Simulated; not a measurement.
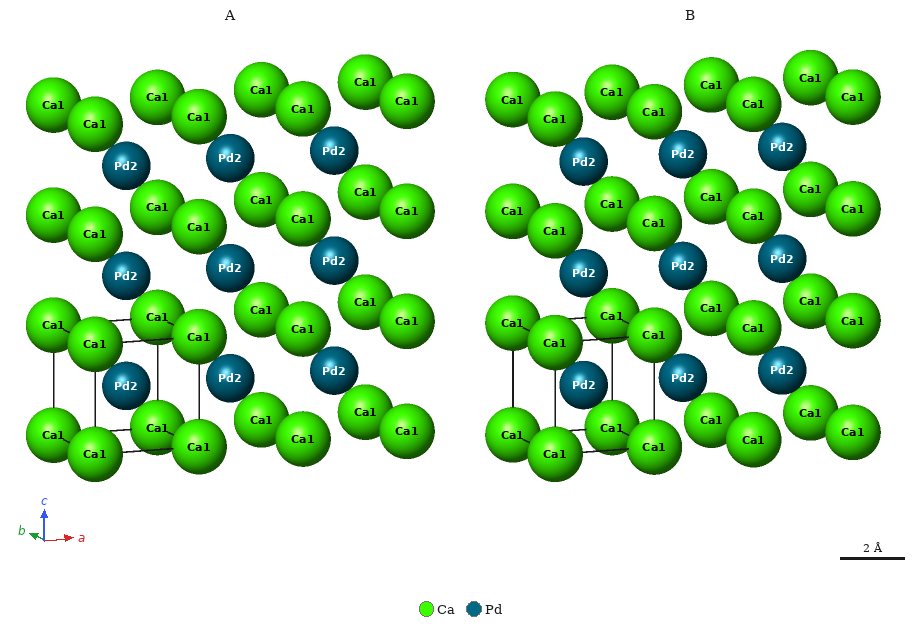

Two geometries of solid CaPd (set up in Pm-3m): one is the relaxed structure, the other was perturbed away from it. The picture is a spheres-only view of the cell of the calculation, repeated 3 × 1 × 3 with one cell outlined, seen slightly off an axis.

These are results of DFT PBE, scalar-relativistic, plane waves, PAW, not measurements. Settings: plane-wave cutoff 420 eV; k-point mesh 12 × 12 × 12; occupations gaussian; smearing width 0.1 eV; no spin polarisation.

### Which is the distorted one, and what does the distortion cost?

Structure B is the perturbed one. Uniaxial strain along a, −4.5 %, is applied. The b and c axes and the atoms are relaxed. The energy rises by 8.0 meV per atom. Pressure: 0.0 GPa before, 0.7 GPa after. The principal stresses (compression positive) are 2.0 GPa along a and none across it. Both are metals. The drawn cell changes as follows: a 3.538 → 3.378 Å (−4.5 %), b = c 3.538 → 3.593 Å (+1.6 %); the volume changes by −1.5 %. The atoms keep their places relative to the cell (all moves are under 0.005 Å). Near-neighbour distances before and after: Ca–Ca 3.538 → 3.378 to 3.593 Å, Pd–Pd 3.538 → 3.378 to 3.593 Å, Ca–Pd 3.064 → 3.051 Å. The space group (tolerance 0.01 Å) goes from Pm-3m (No. 221) to P4/mmm (No. 123).

Wall-clock times with 2 atoms in the input, where recorded: PBE single point, 3.4 s; PBE cell relaxation, 69 s. They ran on one thread (processor not recorded). The times give a sense of scale, and aren't a controlled comparison. The program was a development build.
